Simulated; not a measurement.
Given this structure:

```xyz
18
Lattice="13.6783 0.0000 0.0000 0.0000 6.1320 0.0000 -6.8310 0.0000 6.8476" Properties=species:S:1:pos:R:3 pbc="T T T"
Ge   13.5665    3.0660    0.0756
Ge    9.4446    3.0660    1.2862
Sb   -1.3207    0.0000    2.8579
Sb    8.3181    0.0000    4.0255
Te    8.2310    3.0660    4.0888
Te   -2.7069    0.0000    5.5452
Te    6.9090    3.0660    0.0441
Te    9.5385    0.0000    1.3429
Te   -1.3444    3.0660    2.6461
Ge    6.7274    0.0000    0.0756
Ge    2.6055    0.0000    1.2862
Sb    5.5184    3.0660    2.8579
Sb    1.4789    3.0660    4.0255
Te    1.3918    0.0000    4.0888
Te    4.1322    3.0660    5.5452
Te    0.0699    0.0000    0.0441
Te    2.6994    3.0660    1.3429
Te    5.4948    0.0000    2.6461
```

What would you see if this were drawn?

Formula: Ge2Sb2Te5. It is base-centred monoclinic, space group Cm (No. 8). In the cell are 4 Ge, 4 Sb, 10 Te, which makes 2 formula units. Ge is surrounded by six Te in a distorted octahedral arrangement at 2.82 to 3.20 Å. About every Sb there are six Te in a distorted octahedral arrangement at 2.95 to 3.20 Å. Numbers of contacts at bonding distance: Te 4 to 5 (mean 4.8). The bonds build a three-dimensional framework.

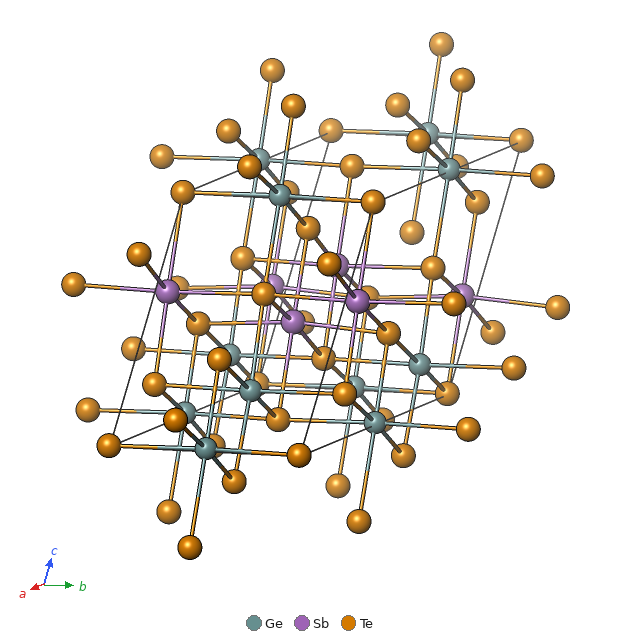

The figure gives a ball-and-stick picture of the atoms, viewed slightly off an axis. The parallelepiped is the conventional unit cell. Some neighbours outside the box are added.

Its origin is a structure listed in the Materials Project. Earlier steps of the study, as a rule a relaxation of our own, may have changed the cell and positions, so they can lie some per cent off the listed ones. It was set up as input for a calculation with the program.

Run time: the PBE single point behind this (9 atoms in its input) lasted 0.04 s of wall time on 2 threads of Intel Xeon at 2.5 GHz (Skylake/Cascade Lake). Command: `dft run input.yaml --threads 2 --pin off --max-ram 5120MiB --backend cpu --events-out ev --progress --plain --runs-dir out`. The host was shared, so the time is rough. The program was a development build.
